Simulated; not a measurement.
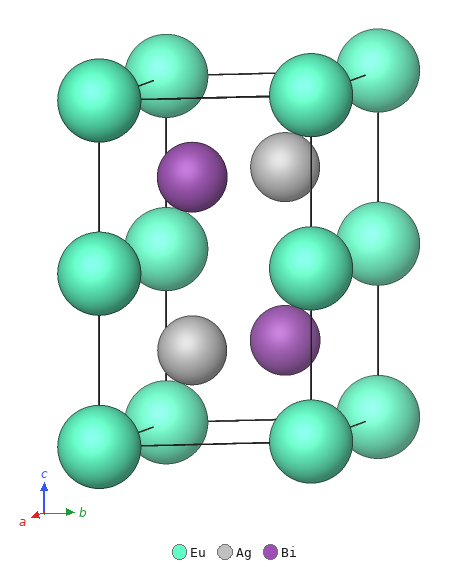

The crystal in a spheres-only representation, seen slightly off an axis. One conventional unit cell is framed, with atoms on its boundary repeated.

> What composition does the cell have?

EuAgBi. The cell holds 2 Eu, 2 Ag, 2 Bi, counting shared atoms by their share.

> Give the crystal system and centring.

Primitive hexagonal.

> What is the Hermann-Mauguin symbol of the space group?

P6_3/mmc (No. 194), with Eu on 2a, Ag on 2d and Bi on 2c.

> Which prototype does it follow?

ZrBeSi type.

The structure comes from a structure as deposited in the Crystallography Open Database. Earlier steps of the study, as a rule a relaxation of our own, may have changed the cell and positions, so they can lie some per cent off the listed ones. A calculation with the program used it as input.

The PBEsol single point behind this (18 atoms in its input) took 33 s (wall time) on 8 threads of Arm Neoverse V1, with a peak memory of 3.5 GiB. The host was shared, and the program was a development build.
